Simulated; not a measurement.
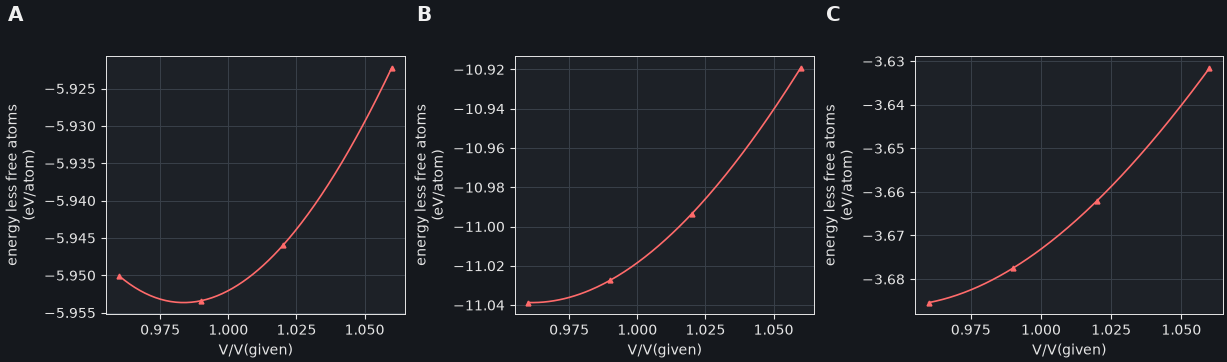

Each panel shows the energy less free atoms against V/V(given) for one of these solids: Si, Fd-3m (No. 227), 20.0 Å³/atom; TaRu, P4/mmm (No. 123), 15.8 Å³/atom; ZnSe, F-43m (No. 216), 22.8 Å³/atom.

Calculation: periodic Kohn-Sham DFT of a crystal at fixed atoms, scaled to the stated factor times the given cell; pressure positive in compression, energy less spherical unpolarised free atoms. Level: LDA.

> Match the panels to the solids.

A is Si (energy less free atoms from −5.9534 eV/atom to −5.9222 eV/atom); B is TaRu (energy less free atoms from −11.0387 eV/atom to −10.9191 eV/atom); C is ZnSe (energy less free atoms from −3.6854 eV/atom to −3.6316 eV/atom).

For TaRu, limits of the calculation: no spin-orbit coupling on heavy atoms; shape and atomic fractions are frozen while scaling, which makes layered, chain and framework solids too stiff.

For ZnSe, limits of the calculation: the volumes run don't bracket the minimum of the energy, so any equilibrium value is extrapolated.

Time and hardware: 12 timed runs behind this (inputs of 2 atoms) took 8.2 to 83 s of wall time each (median 19 s), on one thread of Arm Neoverse V2 or Intel Xeon Platinum 8375C (Ice Lake). The hosts were shared with other jobs. The program was a development build.
